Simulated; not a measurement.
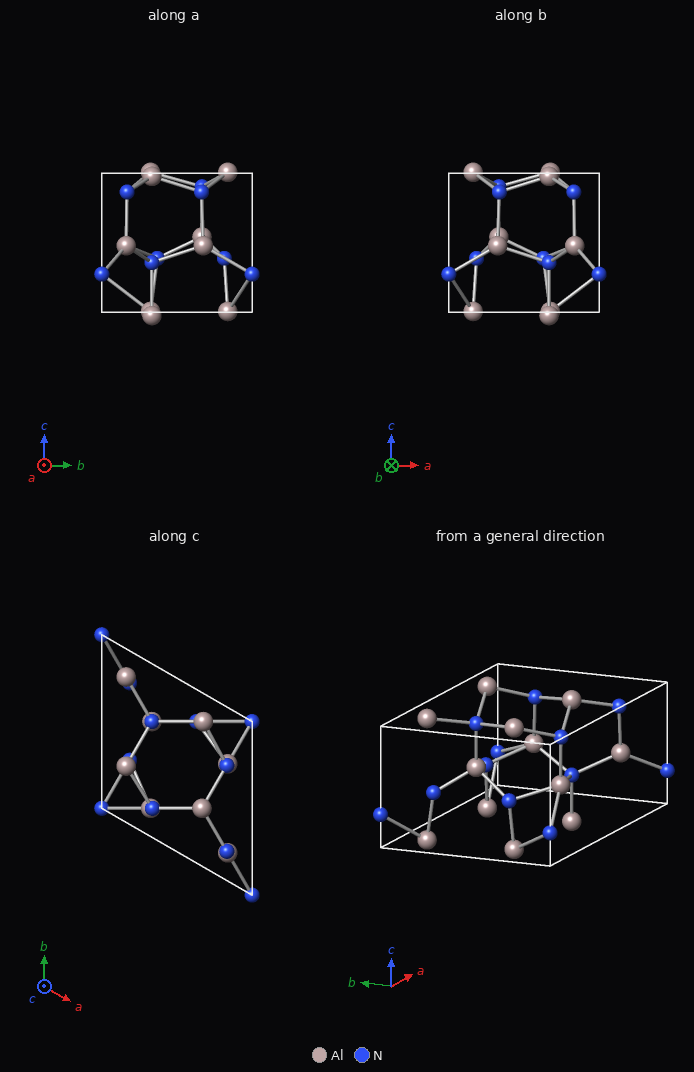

Shown here is a ball-and-stick view of the crystal, taken along the a axis, along the b axis, along the c axis and from a general direction. Lines trace the edges of the conventional unit cell.

A stick is drawn for Al–N up to 2.43 Å (cut-off distances).

Q: What is the formula unit?

A: Al$_{8}$N$_{9}$. The cell holds 8 Al, 9 N, counting shared atoms by their share.

Q: Give the space group.

A: P3m1 (No. 156).

Q: How far does the bonding extend?

A: The bonds build a three-dimensional framework.

The model was built from a structure listed in the Materials Project, repeated into a supercell with a point defect put in. The atoms were relaxed in a fixed cell with DFT PBE, scalar-relativistic, plane waves, PAW.

The PBE relaxation behind this (17 atoms in its input) took 3.1 s (wall time) on 4 threads of Arm Neoverse V2, with a peak memory of 0.2 GiB. The host was shared with other jobs. The program was a development build.
